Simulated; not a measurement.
# NiSi: 5 runs along one coordinate

System: NiSi (Pmmn, 4 atoms in the cell).
Method: Kohn-Sham DFT of a periodic cell, PBE, built-in PAW, spin-polarised.

The 5 runs differ only in the geometry, by an even scaling of the cell at fixed fractional positions. The structure derives from a Materials Project entry.

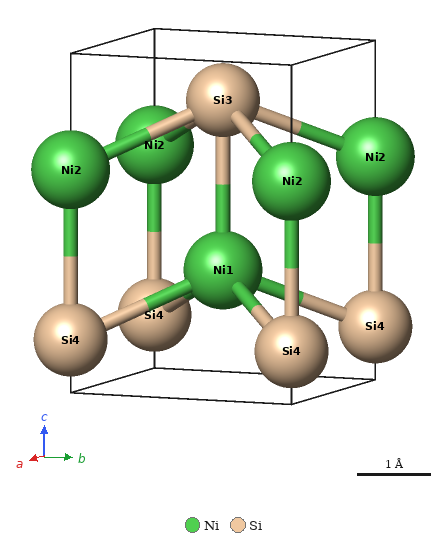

Figure 1. The structure of run 3 (ball-and-stick view of the cell of the calculation, seen slightly off an axis; atoms are numbered from 1 in the order of the input).

## Input of run 3
```yaml
crystal:
  lattice:
    - [2.9622597754, 0.0, 0.0]
    - [0.0, 3.3020501833, 0.0]
    - [0.0, 0.0, 4.7084241314]
  atoms:
    - { symbol: Ni, position: [0.5, 0.5, 0.34249559], spin: 1.0 }
    - { symbol: Ni, position: [0.0, 0.0, 0.65750441], spin: 1.0 }
    - { symbol: Si, position: [0.5, 0.5, 0.84314316] }
    - { symbol: Si, position: [0.0, 0.0, 0.15685684] }
hamiltonian:
  xc: pbe
  pseudopotentials: { kind: paw }
magnetization:
  spin_polarized: true
kpoints:
  mp_grid: { grid: [9, 8, 6] }
scf:
  occupations: { method: fermi_dirac, width: 0.05 }
output:
  forces: true
  stress: true
  eigenvalues: true
```

Command:
```bash
dft run input.yaml --threads 2 --pin off --max-ram 5632MiB --backend cpu --events-out ev --progress --plain --runs-dir out
```

Run 2 differs from it as follows:
```diff
-    - [2.9622597754, 0.0, 0.0]
-    - [0.0, 3.3020501833, 0.0]
-    - [0.0, 0.0, 4.7084241314]
+    - [2.9029986135, 0.0, 0.0]
+    - [0.0, 3.2359913818, 0.0]
+    - [0.0, 0.0, 4.6142302706]
```

## Results, with one run withheld

```tsv
run	volume per atom (Å³)	free energy per atom, from the lowest run given (meV)	pressure (GPa)
1	10.611	66.39	21.86
2	10.837	?	?
3	11.514	1.17	2.67
4	11.740	0.00	−0.95
5	11.965	3.67	−4.20
```

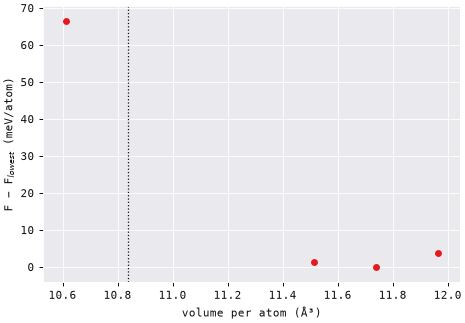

Figure 2. Free energy per atom of the runs given; the dotted line marks run 2.

Estimate the energy of run 2 from the others.

A quadratic polynomial in V^(−2/3) (the Birch–Murnaghan form), fitted to the 4 runs given, misses them by at most 0.03 meV per atom. With x = V^(−2/3) − 0.19699 Å⁻², it reads F = 2.807 + 2208.8 x + 4.0444e+05 x² (meV per atom). At run 2 it gives 39.78 meV per atom, and the run itself gives 39.61. The slope of the fit gives a pressure −dF/dV of 16.19 GPa there, and the run prints 16.26 GPa. The two needn't agree exactly: the fit is approximate, and the printed stress carries an error of its own. The fit has its minimum at 11.680 Å³ per atom, where V d²F/dV² gives 186 GPa. Cell shape and fractional positions are held, so this is the stiffness under even scaling; the relaxed bulk modulus wasn't computed.

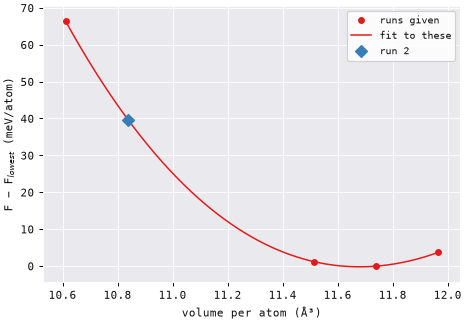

Figure 3. The fit and the withheld run.

## Output, shortened to warnings, some set-up lines, iterations and results (run 2)
```
WARN: the starting moments were not kept: the SCF closed with an absolute magnetisation of 5.4e-7 μB, where they sum to 2 μB in size (2 sites). That is at most 0.1 of that sum. Measured as dr2_m measures the in/out step, that magnetisation stands 1.1e-13 eV from none, at or under the dr2_threshold of 1.0e-7 eV: it is no larger than a step whose dr2_m would equal this threshold. The system may …
Basis set: ecut = 420 eV, 853 PW (Γ), exchange–correlation on 40×48×64 points (8 copies of the dense FFT grid, shifted against one another)
Symmetry: 8 space group operations
k-points: 100 of 432
Initial density: superposition of atomic densities (chi_scale 0.1, normalization cell)
[...]
SCF iter   1: F=—  HF=-12950.226946 eV  |F-HF|=—  |Δ(HF+E_count)|=         —  Δρ=1.31e-1 (↑1.31e-1 ↓6.13e-2)  dr2=2.05e0  dr2_m=3.37e0  M=0.071 μB ∫|m|=0.245 μB  β_m=0.30  …
SCF iter   2: F=—  HF=-12949.543449 eV  |F-HF|=—  |Δ(HF+E_count)|=   6.83e-1  Δρ=8.60e-2 (↑5.20e-2 ↓8.60e-2)  dr2=7.28e-1  dr2_m=1.77e0  M=0.064 μB ∫|m|=0.185 μB  β_m=0.46  …
SCF iter   3: F=—  HF=-12951.406038 eV  |F-HF|=—  |Δ(HF+E_count)|=    1.86e0  Δρ=5.09e-2 (↑3.18e-2 ↓5.09e-2)  dr2=4.27e-1  dr2_m=6.27e-1  M=0.039 μB ∫|m|=0.119 μB  β_m=0.73  …
SCF iter   4: F=—  HF=-12952.861701 eV  |F-HF|=—  |Δ(HF+E_count)|=    1.46e0  Δρ=2.66e-2 (↑2.29e-2 ↓2.66e-2)  dr2=9.61e-1  dr2_m=1.48e-3  M=0.001 μB ∫|m|=0.016 μB  β_m=0.73  …
SCF iter   5: F=—  HF=-12952.714560 eV  |F-HF|=—  |Δ(HF+E_count)|=   1.47e-1  Δρ=6.14e-3 (↑5.94e-3 ↓6.14e-3)  dr2=2.91e-2  dr2_m=1.11e-5  M=-0.000 μB ∫|m|=0.002 μB  β_m=0.87  …
SCF iter   6: F=—  HF=-12952.724638 eV  |F-HF|=—  |Δ(HF+E_count)|=   1.01e-2  Δρ=1.27e-3 (↑6.88e-4 ↓1.27e-3)  dr2=1.96e-3  dr2_m=4.98e-5  M=0.001 μB ∫|m|=0.001 μB  β_m=0.86  …
SCF iter   7: F=—  HF=-12952.724226 eV  |F-HF|=—  |Δ(HF+E_count)|=   4.12e-4  Δρ=2.08e-4 (↑2.08e-4 ↓1.44e-4)  dr2=4.68e-5  dr2_m=9.36e-7  M=0.000 μB ∫|m|=0.000 μB  β_m=0.93  …
SCF iter   8: F=—  HF=-12952.724274 eV  |F-HF|=—  |Δ(HF+E_count)|=   4.84e-5  Δρ=8.26e-5 (↑8.26e-5 ↓6.52e-5)  dr2=7.30e-6  dr2_m=4.88e-8  M=0.000 μB ∫|m|=0.000 μB  β_m=0.97  …
SCF iter   9: F=—  HF=-12952.724276 eV  |F-HF|=—  |Δ(HF+E_count)|=   1.89e-6  Δρ=1.21e-5 (↑8.85e-6 ↓1.21e-5)  dr2=2.25e-7  dr2_m=1.77e-9  M=0.000 μB ∫|m|=0.000 μB  β_m=0.97  …
SCF iter  10: F=—  HF=-12952.724276 eV  |F-HF|=—  |Δ(HF+E_count)|=   2.82e-8  Δρ=9.18e-6 (↑8.78e-6 ↓9.18e-6)  dr2=1.17e-7  dr2_m=1.87e-11  M=0.000 μB ∫|m|=0.000 μB  β_m=0.99  …
SCF iter  11: F=-12952.724276 eV  HF=-12952.724276 eV  |F-HF|=2.33e-8  |Δ(HF+E_count)|=   6.46e-9  Δρ=4.25e-6 (↑4.25e-6 ↓4.21e-6)  dr2=2.39e-8  dr2_m=3.06e-13  M=-0.000 μB …
SCF 1 converged in 11 iterations: F = -12952.724276 eV  dr2 = 2.39e-8
WARN: the starting moments were not kept: the SCF closed with an absolute magnetisation of 5.4e-7 μB, where they sum to 2 μB in size (2 sites). That is at most 0.1 of that sum. Measured as dr2_m measures the in/out step, that magnetisation stands 1.1e-13 eV from none, at or under the dr2_threshold …
SCF converged after 11 iterations
Magnetization: -0.0000 μB (22.0000 up, 22.0000 down)
Absolute magnetization: 0.0000 μB (∫|ρ↑−ρ↓|, with the PAW one-centre terms)
Spin contamination: 0.0000 ħ² per cell (⟨S²⟩ above its minimum at these occupations)
Per-site moments (μB) at R_I (Å): [(-8.083292706847338e-8, 0.9504524280090129), (-8.083292708925396e-8, 0.9504524280090129), (-8.010851433618748e-9, 0.9504524280090129), (-8.010851368368187e-9, 0.9504524280090129)]
Free energy (F): -12952.724276 eV
Harris-Foulkes:  -12952.724276 eV  (|F-HF|=2.33e-8)
Internal energy: -12952.716150 eV  (E = F + TS)
E sigma→0 (E₀):  -12952.720213 eV
Entropy (-TS):   -0.008126 eV (-2.032 meV/atom)
Fermi energy:    17.204126 eV
--- Per-component energies (eV) ---
  E_band       = -560.475184
  E_kinetic    = 663.683451
  E_local      = -8745.996820  (includes V_loc(G=0)·N_el)
  E_nonlocal   = 1320.843086
  E_hartree    = 3790.870210
  E_xc         = -287.803353
  E_vxc        = -322.801360  (∫ρ·V_xc dr)
[...]
```

Warnings of the run: starting moments were lost or changed.
